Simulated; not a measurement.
System: C, space group Fd-3m (No. 227).

Starting cell:
```
CELL_PARAMETERS angstrom
1.78340 -1.78340 0.00000
1.78340 0.00000 -1.78340
7.13360 7.13360 7.13360
ATOMIC_POSITIONS crystal
C 0.66667 0.66667 0.27087
C 0.00000 0.00000 0.10420
C 0.33333 0.33333 0.43753
C 0.66667 0.66667 0.77087
C 0.00000 0.00000 0.60420
C 0.33333 0.33333 0.93753
C 0.66667 0.66667 0.39587
C 0.00000 0.00000 0.22920
C 0.33333 0.33333 0.56253
C 0.66667 0.66667 0.89587
C 0.00000 0.00000 0.72920
C 0.33333 0.33333 0.06253
```

How it was computed, with an electronic-structure code: rigid slide of a crystal across a plane by tilting cell vector c, one fault a cell, unrelaxed, by plane-wave density functional theory with PAW datasets, free energies less that of the undisturbed cell; scalar-relativistic. Level: r2SCAN, no spin polarisation.

wave cutoff 500 eV; k mesh 10×10×2; occupations Gaussian; smearing width 0.05 eV; k shift (0, 0, 0) (mesh steps); start as given; height of the cut 0 (fraction of cell vector c); slip vector (1, 0) (multiples of cell vectors a and b).

The points at slip 0.6, 0.7, 0.8 and 0.9 follow from computed ones by symmetry.

Predict the fault energy, shear traction and gap on the k mesh against slip. The slip takes the values 0.0, 0.1, 0.2, 0.3, 0.4, 0.5, 0.6, 0.7, 0.8, 0.9.

The highest fault energy among the points, the barrier to rigid slip along this vector, is 12400 mJ/m² at slip 0.5; no local minimum, hence no metastable fault, shows among the points. The shear traction goes from 0 GPa at slip 0.0 to −63 GPa at 0.9, not monotonically, with a high of 159 GPa at 0.3 and a low of −159 GPa at 0.7. The gap on the k mesh is zero at slip 0.4, 0.5 and 0.6 and open elsewhere, at most 4.400 eV at 0.0. The spacing at cut is 1.54 Å.

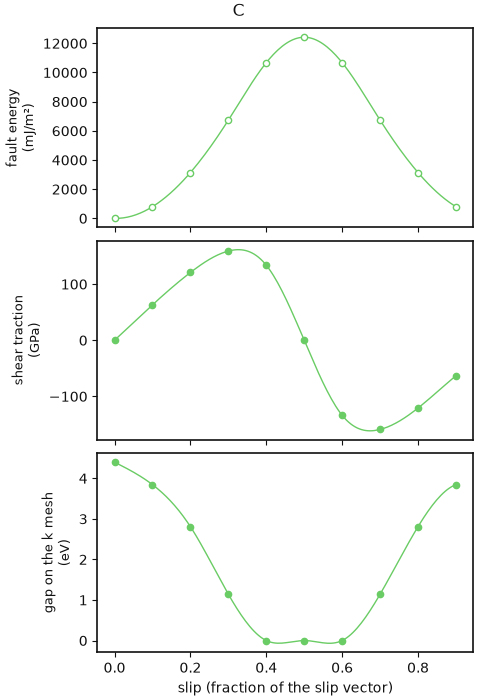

Keep in mind: gap closes along the scan on a mesh chosen for the insulator; reference crystal is not relaxed.

Timing: 6 of the runs behind this (r2SCAN single point; inputs of 12 atoms) needed 4.7 to 9.1 s of wall time each (median 7.5 s), on 2 threads of Intel Xeon 6975P-C (Granite Rapids) or Intel Xeon Platinum 8375C (Ice Lake). Launch command: `dft run input.yaml --threads 2 --pin off --max-ram 5120MiB --backend cpu --events-out ev --progress --plain --runs-dir out`. The hosts were shared, and the program was a development build.
